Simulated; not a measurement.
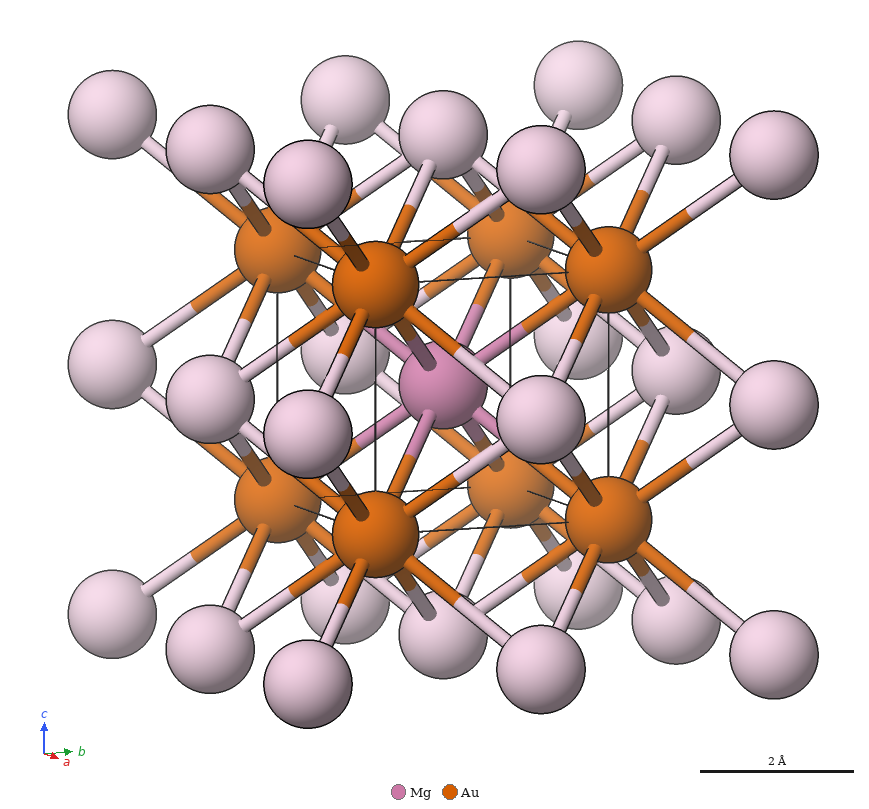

A ball-and-stick rendering, viewed slightly off an axis. Atoms at the boundary of the conventional unit cell (the box) are drawn once for each face, edge or corner they touch. Every bond is drawn to its end, so some atoms lie outside the box, in fainter colours. Cell: a = 3.31 Å, b = 3.31 Å, c = 3.31 Å, α = 90.00°, β = 90.00°, γ = 90.00°.

Its origin is a structure as deposited in the Crystallography Open Database. Earlier steps of the study may have refined or changed the cell and positions. It went into a calculation with the program.

### Caption:

The stoichiometry is MgAu. The atoms follow space group Pm-3m (No. 221); the Bravais lattice is primitive cubic. This arrangement goes by the name caesium chloride (CsCl, B2) type. It has 2 atoms to the cell (1 Mg, 1 Au). Each Mg atom is coordinated by eight Au in a cubic arrangement at about 2.9 Å. Around each Au lie eight Mg in a cubic arrangement at about 2.9 Å. The bonds build a three-dimensional framework.

Computational set-up: unnamed code, DFT PBE, scalar-relativistic, plane waves, PAW, wavefunction cutoff 420 eV, k-point mesh 14×14×14, Gaussian smearing of 0.1 eV, no spin polarisation.

### What does the calculation say: metal or gapped?

A metal: bands cross the Fermi level.

### State the Bader charges by element.

Mg +1.57 e; Au -1.57 e.

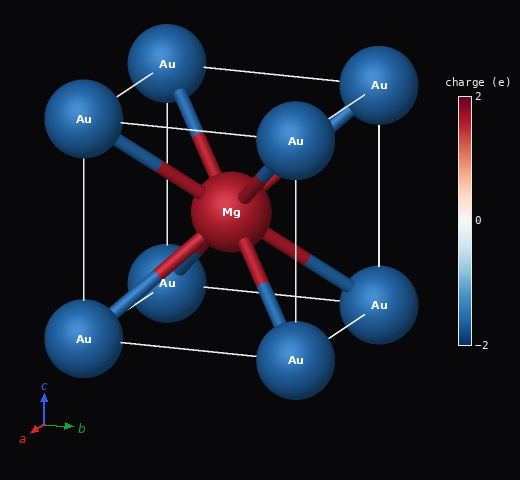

The atoms coloured by those charges. The run's cell of 2 atoms is drawn.

### Has the structure come to rest?

Yes. All forces vanish to within 0.01 eV/Å. The pressure is 0.0 GPa, close to zero.

Timing: the PBE single point behind this (2 atoms in its input) needed 13 s of wall time on one thread (processor not recorded). Command: `dft run input.yaml --threads 1 --pin off --max-ram 2560MiB --backend cpu --events-out ev --progress --plain --runs-dir out`. The program was a development build.
